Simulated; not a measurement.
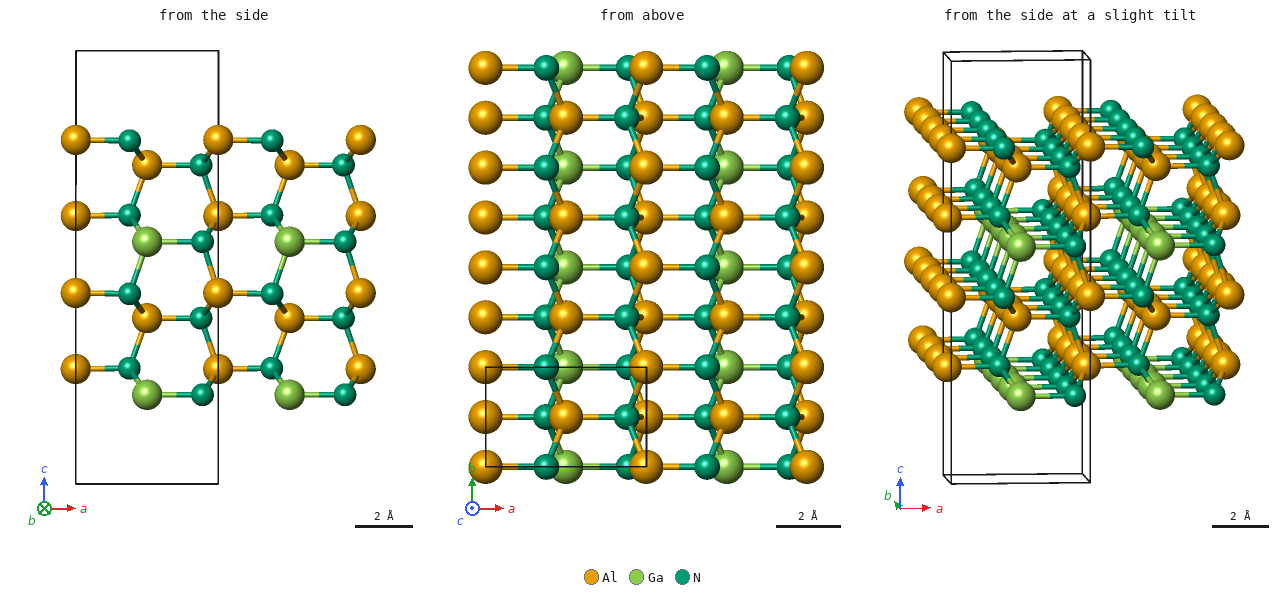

A ball-and-stick picture of a periodic slab, seen from the side, from above and from the side at a slight tilt. The surface normal points up in side views; the box is the simulation cell. 2×4 cells are drawn in the plane, with atoms at the edges repeated.

The cell holds 6 Al, 2 Ga, 8 N.

**Which species face the vacuum on either side?**

The top face ends in Al and N, the bottom face in Ga and N. The faces differ, so the slab can carry a dipole.

**How far apart are the outermost atoms along the normal?**

About 9 Å from the lowest to the highest atom, with about 6 Å of vacuum to the next image.

**What layers make up the slab, from top to bottom?**

Eight planes: AlN / AlN / AlN / GaN / AlN / AlN / AlN / GaN.

Starting structure: a structure listed in the Materials Project. The crystal was then opened or pressed together across a cut. The program was used for an electronic-structure calculation on it.

At this level of theory the run's own cell isn't at rest (forces up to 2.8 eV/Å), so its distances can differ from those at equilibrium, the more so the softer the solid.

Time and hardware: the PBEsol single point behind this (16 atoms in its input) took 8.2 s of wall time on 2 threads of Intel Xeon 6975P-C (Granite Rapids), with a peak memory of 0.64 GiB. The host was shared with other jobs. The program was a development build.
